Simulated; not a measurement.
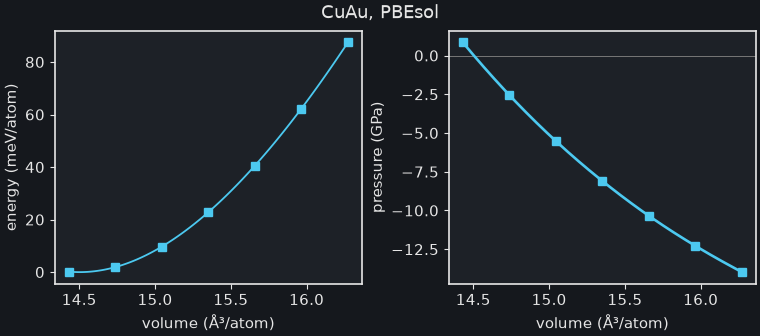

The figure shows the energy and pressure against volume for CuAu, space group R-3m (No. 166).

The given structure:
```
CELL_PARAMETERS angstrom
1.44306 0.83315 4.25617
-1.44306 0.83315 4.25617
0.00000 -1.66630 4.25617
ATOMIC_POSITIONS crystal
Au 0.00000 0.00000 0.00000
Cu 0.50000 0.50000 0.50000
```

Calculation: plane-wave DFT, no spin polarisation; energies at scaled volumes of the given cell, shape and fractions fixed, counted from the fit's minimum, third-order Birch-Murnaghan fit. Level: PBEsol.

```tsv
setting	value
k mesh	11×11×11
occupations	Fermi–Dirac
smearing width	0.05 eV
potentials	built-in PAW
wave cutoff	420 eV
density cutoff	1680 eV
```

### Give the fitted equation-of-state parameters.

A third-order Birch–Murnaghan fit gives V0 = 14.50 Å³/atom, B0 = 167 GPa and B′ = 5.5.

### Read off the course of the pressure.

It falls from 0.85 GPa at volume 14.43 Å³/atom to −13.98 GPa at 16.27 Å³/atom, and changes sign near 14.51 Å³/atom.

Note: spin-orbit coupling left out, heavy elements; the atomic fractions, and in a volume scan the shape, are frozen while scaling, which makes layered, chain and framework solids too stiff.

Time and hardware: the PBEsol equation of state behind this (2 atoms in its input) took 25 s of wall time on 2 threads of AMD EPYC 7R43 (Zen 3). The host was shared, so the time is rough. The program was a development build.
